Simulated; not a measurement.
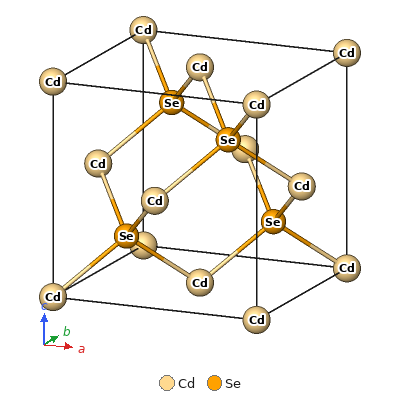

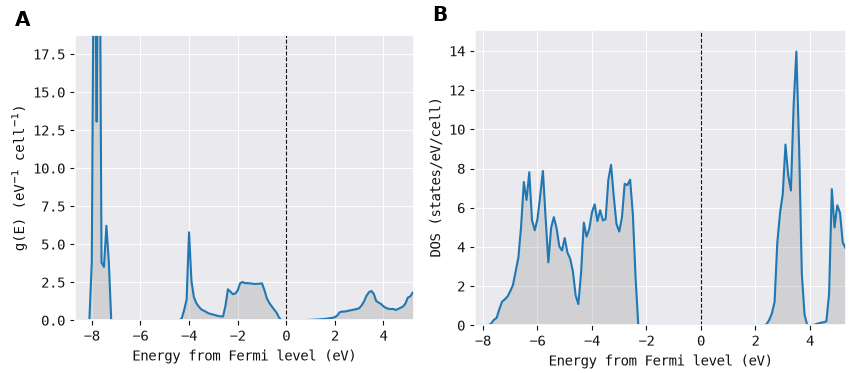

The first picture shows a structure, the second two computed total densities of states of different materials (energies from the Fermi level, put mid-gap where there is a gap). The structure was calculated with DFT PBE, scalar-relativistic, plane waves, PAW, no spin polarisation.

> Which plot belongs to the structure shown?

A. The structure is CdSe, space group F-43m, 2 atoms in the cell, and the calculation gives a gap of 0.5 eV. The other plot: B is HfO$_{2}$, space group P4_2/nmc, 6 atoms in the cell (PBE, gap 4.7 eV).

Run times: of two timed runs behind this (PBE single point), the shorter took 32 s of wall time and the longer 80 s, on one thread of Arm Neoverse V2 or Intel Xeon Platinum 8375C (Ice Lake). Shared hosts; development build.
